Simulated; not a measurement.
## Single-point calculation, with input and output: WS2

- system: WS2 (6 atoms in the cell)
- method: DFT, PBEsol, plane waves, PAW, no spin polarisation

The structure derives from an entry of the Crystallography Open Database. Figures and captions count atoms from 1; the log counts them from 0 in places.

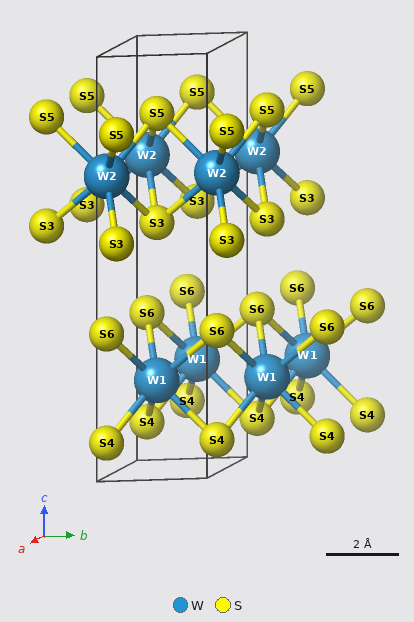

Fig. 1: The input geometry (ball-and-stick view of the cell of the calculation, repeated 2 × 2 × 1, seen slightly off an axis; bonded neighbours outside the cell are drawn too; atoms are numbered from 1 in the order of the input). An atom can appear more than once, as a periodic image.

**The input**
```yaml
crystal:
  lattice:
    - [3.1268076689, -1.2666e-06, -0.000140414]
    - [-1.5634049313, 2.7078952152, -0.0001023751]
    - [-0.0005458681, -0.0007747156, 12.1598746746]
  atoms:
    - { symbol: W, position: [0.3333337086, 0.666667194, 0.2499947442] }
    - { symbol: W, position: [0.6666651529, 0.3333317798, 0.7500064267] }
    - { symbol: S, position: [0.3332447068, 0.6665864823, 0.6215483549] }
    - { symbol: S, position: [0.6665795846, 0.3332552514, 0.1215366996] }
    - { symbol: S, position: [0.3334208176, 0.6667453343, 0.8784627266] }
    - { symbol: S, position: [0.6667560294, 0.3334139582, 0.3784510479] }
basis:
  ecutwfc: "350 eV"
kpoints:
  mp_grid: { grid: [12, 12, 2] }
hamiltonian:
  xc: pbesol
scf:
  occupations: { method: gaussian, width: 0.05 }
output:
  forces: true
  eigenvalues: true
  stress: true
```

Run on 2 threads of AMD EPYC (Zen 5), 32 GiB of memory available, shared host.

Launched with:
```bash
dft run input.yaml --threads 2 --pin off --max-ram 5120MiB --backend cpu --events-out ev --progress --plain --runs-dir out
```

**Log**
```
Warning: the atoms were moved onto the symmetric positions of the space group found under crystal.symmetry.tolerance 1.0e-5 (fractional; no operation is sought that the atoms, as they stand in a round, miss by more than twice it, and no atom is moved by as much as it), and the run uses the moved positions. Before a round's move an operation carried an atom to 1.46e-5 Å from where it should land, the largest such distance. Atom 0 (counting from 0) moved farthest, by 7.32e-6 Å; the longest move in fractions of the cell, of whichever atom, is 0.09 of the tolerance, in 1 round. To run the atoms as typed, lower crystal.symmetry.tolerance until the operations that they miss are no longer found, or set crystal.symmetry.detect: false (a key that needs symmetry detection or time reversal refuses this as the deck is read). The positions used, in the order of the run's atom list: position: [0.33333427785, 0.6666677071, 0.24999415875000003]; position: [0.66666572215, 0.3333322929, 0.75000584125]; position: [0.3332443387, 0.6665862620499999, 0.6215486535]; position: [0.6665793835, 0.33325495855, 0.1215369865]; position: [0.3334206165, 0.66674504145, 0.8784630135]; position: [0.6667556613, 0.33341373795, 0.3784513465];
Warning: 2 symmetry operations that the atoms keep within the bar at which the run's group was sought (crystal.symmetry.tolerance 1.0e-5, or twice it) were not taken beside the 2 unitary ones that the detection took (of a slab, those that keep its plane). If the more symmetric cell is meant, write the vectors of crystal.lattice to more decimals, or, with the positions in fractional coordinates, give it by lengths and angles (which lays the cell in the standard orientation, to which the deck's other Cartesian keys then refer), with the lengths that are meant to be equal typed equal, the angles likewise, and each angle that the symmetry fixes typed at its exact value (of a frozen-density pass: in the run whose state it reads). The detection then takes those 2 too, where the atoms keep them as a group. The lattice (crystal.lattice as typed, or as saved on a frozen-density pass laid at its state's geometry) misses each of them by more than the tolerance, the farthest off changing a squared length by the fraction 2.8e-5. The run does not impose them: its cell is that one, or, where this deck is also told that its lattice was moved onto its group, that cell laid onto the operations that were taken. If the cell is strained on purpose, what lies past the tolerance is rightly left out.
Warning: basis.ecutwfc = 350 eV is below the records' recommended 420 eV, and the density's cutoff is lower with it unless basis.ecutrho_ratio is high enough to keep the records' density cutoff: compare with a run at a higher cutoff
Engine: dft, x86_64-unknown-linux-gnu
Pseudopotentials: kind: paw
Pseudopotential: W, paw, valence charge 14, recommended cutoff 420 eV (normal), W.paw
Pseudopotential: S, paw, valence charge 6, recommended cutoff 420 eV (normal), S.paw
Functional definition: PBEsol
  exchange = pbesol_x
  correlation = pbesol_c
Crystal: 6 atoms, lattice volume = 102.958 Å³
Basis set: ecut = 350 eV, 1549 PW (Γ), exchange–correlation on 40×40×150 points (8 copies of the dense FFT grid, shifted against one another)
Bands: 32, of which v1, the nominal top of the filled ones, is band 26 counted from 1 (25 counted from 0)
Symmetry: 2 space group operations
Space group: P-1 (ITA 2), of the structure as read, at distance tolerance 4.7e-5 Å
k-points: 148 of 288
Non-local potential: W, projectors of the file, l = 0: 3, l = 1: 2, l = 2: 2, l = 3: 1
Non-local potential: S, projectors of the file, l = 0: 2, l = 1: 2, l = 2: 2
PAW form: soft (Blöchl's): semilocal exchange-correlation on the pseudo side does not see the compensation charge
PAW frozen core: W, regenerated for the run's functional, and the local potential with it (the file was generated under x = pbe(κ = 0.804, μ = 0.2195149727645171), c = pbe(β = 0.06672455060314922))
PAW frozen core: S, regenerated for the run's functional, and the local potential with it (the file was generated under x = pbe(κ = 0.804, μ = 0.2195149727645171), c = pbe(β = 0.06672455060314922))
PAW one-centre angular grid: W, 590 points (default); XC on 64 Gauss nodes
PAW one-centre angular grid: S, 110 points (default); XC on 64 Gauss nodes
Initial density: superposition of atomic densities (neutral atoms: chi_scale 0, normalization atom), corrected by the library's trained network
Initial wavefunctions: pseudopotential atomic-orbital guess
Functional: x = pbesol(κ = 0.804, μ = 0.12345679012345678), c = pbesol(β = 0.046)
SCF iter   1: F=—  HF=-24058.125051 eV  |F-HF|=—  |Δ(HF+E_count)|=         —  Δρ=8.34e-3  dr2=1.03e-1  ethr=1.77e-3  ⟨swp⟩=6.2  Hψ=22099  notcnv=0
preconditioner: auto → Resta (q_TF=auto, 2.435 Å⁻¹)  ε∞=7.6  [insulator: Δε(μ)=0.868 eV  Ē_g=8.539 eV  σ=0.050 eV  W_gap=1.00  n_scr=26 (ndim 8)  ℏωp=22.0 eV  f_vac=0.012  D(μ)=0.00/eV (n_scr^D=0)  ε∞_Penn≈7.6]
SCF iter   2: F=—  HF=-24058.111978 eV  |F-HF|=—  |Δ(HF+E_count)|=   1.31e-2  Δρ=3.28e-3  dr2=6.33e-3  ethr=1.98e-4  ⟨swp⟩=2.6  Hψ=7990  notcnv=0  defer=229
SCF iter   3: F=—  HF=-24058.113325 eV  |F-HF|=—  |Δ(HF+E_count)|=   1.35e-3  Δρ=1.84e-3  dr2=2.10e-3  ethr=1.22e-5  ⟨swp⟩=1.5  Hψ=5329  notcnv=0  defer=229
SCF iter   4: F=—  HF=-24058.113830 eV  |F-HF|=—  |Δ(HF+E_count)|=   5.05e-4  Δρ=7.96e-4  dr2=4.26e-4  ethr=4.04e-6  ⟨swp⟩=2.0  Hψ=7114  notcnv=0  defer=229
SCF iter   5: F=—  HF=-24058.113962 eV  |F-HF|=—  |Δ(HF+E_count)|=   1.32e-4  Δρ=1.70e-4  dr2=2.49e-5  ethr=8.19e-7  ⟨swp⟩=2.1  Hψ=6497  notcnv=0  defer=229
SCF iter   6: F=—  HF=-24058.113954 eV  |F-HF|=—  |Δ(HF+E_count)|=   8.39e-6  Δρ=1.89e-5  dr2=3.95e-7  ethr=4.78e-8  ⟨swp⟩=2.0  Hψ=6728  notcnv=0  defer=229
SCF iter   7: F=-24058.113954 eV  HF=-24058.113954 eV  |F-HF|=7.10e-8  |Δ(HF+E_count)|=   2.59e-7  Δρ=4.21e-6  dr2=8.91e-8  ethr=1.92e-10  ⟨swp⟩=9.8  Hψ=22693  notcnv=0
SCF 1 converged in 7 iterations: F = -24058.113954 eV  dr2 = 8.91e-8
  greatest PAW one-centre occupation: 1.000 electrons in one spin orbital (limit 2), on the W atom at site 1 (counted from 0), in its partial waves of l = 0
```

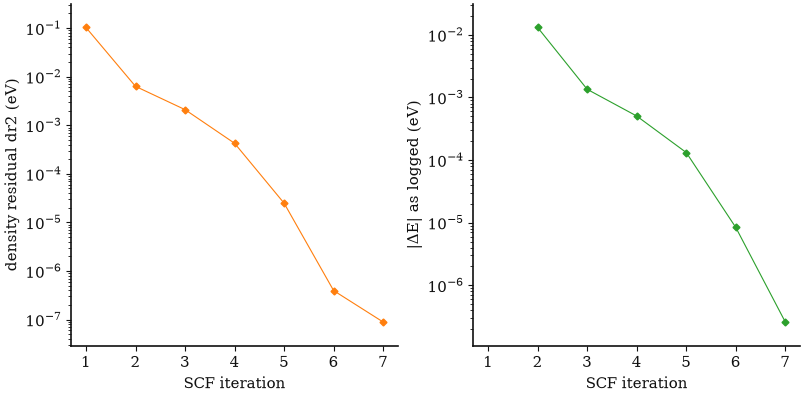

Fig. 2: Convergence of the self-consistent field: density residual dr2 and size of the energy change against the SCF iteration. The residual falls at every step.

```
SCF converged after 7 iterations
Free energy (F): -24058.113954 eV
Harris-Foulkes:  -24058.113954 eV  (|F-HF|=7.10e-8)
Internal energy: -24058.113954 eV  (E = F + TS)
E sigma→0 (E₀):  -24058.113954 eV
Fermi energy:    12.654835 eV
--- Per-component energies (eV) ---
  E_band       = -350.904620
  E_kinetic    = 1337.553535
  E_local      = -3413.049658  (includes V_loc(G=0)·N_el)
  E_nonlocal   = 120.889524
  E_hartree    = 1355.454542
  E_xc         = -919.059428
  E_vxc        = -832.166464  (∫ρ·V_xc dr)
  E_paw        = -19209.263192  (= ΣΔE_a)
  E_vpaw       = -275.041060  (= ΣTr[D̂ρ^β])
  E_aug_tail   = -0.000385  (compensation charges beyond the density's cutoff)
  E_ewald      = -3331.330273
  E_core_change = 0.691382  (= ΣΔE_core)
  E_smearing   = -0.000000  (= −TS)
  E_closure    = -0.000000  (closes the sum)
  Σ components = -24058.113954   (vs F -24058.113954, Δ=0.00e0)
--- Forces (eV/Å), atoms counted from 1 ---
  atom   1  W      0.00000210    -0.00000410    -0.00011725
  atom   2  W     -0.00000210     0.00000410     0.00011725
  atom   3  S      0.00018418     0.00025704    -0.21062399
  atom   4  S      0.00017953     0.00026008    -0.21048247
  atom   5  S     -0.00017953    -0.00026008     0.21048247
  atom   6  S     -0.00018418    -0.00025704     0.21062399
  max |Σ_I F_I| component: 5.42e-20 eV/Å
--- Stress (GPa, compression-positive) ---
        2.998565       0.000085       0.000085
        0.000085       2.998594       0.000122
        0.000085       0.000122       3.592446
  P = ⅓ Tr σ = 3.1965 GPa (31.965 kbar)
--- Band table (eV; the first three rows and the last of 148) ---
  k-point 0: bands = ["-62.2793", "-62.2793", "-26.6156", "-26.6155", "-26.3984", "-26.3984", "-26.3984", "-26.3984", "-3.6362", "-3.3711", "-2.0308", "-1.5188", "4.3047", "5.4777", "8.1654", "8.6236", "8.6237", "8.6387", "8.6387", "9.9140", "9.9140", "9.9745", "9.9745", "10.7465", "10.8325", "12.2225", "14.5443", "14.5443", "14.5536", "14.5536", "14.6232", "14.6232"]
  k-point 1: bands = ["-62.2793", "-62.2793", "-26.6156", "-26.6156", "-26.3984", "-26.3984", "-26.3984", "-26.3984", "-3.5199", "-3.5198", "-1.7642", "-1.7641", "4.8084", "4.8086", "8.6310", "8.6310", "8.6311", "8.6311", "9.1875", "9.1878", "9.9441", "9.9442", "9.9442", "9.9442", "11.8860", "11.8862", "14.5359", "14.5359", "14.5361", "14.5362", "14.7450", "14.7450"]
  k-point 2: bands = ["-62.2779", "-62.2779", "-26.6104", "-26.6104", "-26.4266", "-26.4266", "-26.4048", "-26.4048", "-3.5119", "-3.2465", "-1.9774", "-1.4809", "4.4514", "5.6237", "7.9862", "8.3056", "8.3315", "8.7430", "8.7651", "9.4411", "9.7166", "9.7829", "9.9765", "10.8553", "10.9156", "11.9802", "14.4329", "14.4430", "14.4938", "14.4952", "14.5655", "14.7420"]
  k-point 147: bands = ["-62.2573", "-62.2573", "-26.8062", "-26.8062", "-26.5381", "-26.5381", "-26.4942", "-26.4942", "-1.1795", "-1.1794", "-0.9429", "-0.9428", "4.7534", "4.7535", "6.0101", "6.0103", "7.0039", "7.0040", "8.0318", "8.0319", "9.2489", "9.2492", "10.3403", "10.3404", "10.5231", "10.5232", "14.5996", "14.5996", "15.0259", "15.0259", "15.5989", "15.5991"]
```

**Key numbers**

| quantity | value |
| --- | --- |
| outcome | converged |
| space group (tolerance 0.01 Å) | P6₃/mmc (194) |
| electrons treated | 52 |
| free energy | −24058.1140 eV |
| Fermi energy | 12.655 eV |
| gap on the k-point mesh | 0.87 eV |
| pressure | 3.20 GPa |
| largest force (length of the vector) | 0.211 eV/Å |
| wall time | 3 s (CPU time 5.8 s) |
| peak memory | 0.59 GiB |

Settings noted for this run: hamiltonian.xc set to pbesol (from lda); basis.ecutwfc set to 350 eV (from 420). These settings are looser than, or depart from, a standard set-up, so the numbers are not reference values for this system. Warnings of the run: the cutoff is below the recommended one; near-symmetries of the structure were not used; the structure was made exactly symmetric. The mesh needn't hold the band edges, so the true gap of this method can differ. Spin–orbit coupling is left out, which matters for W.
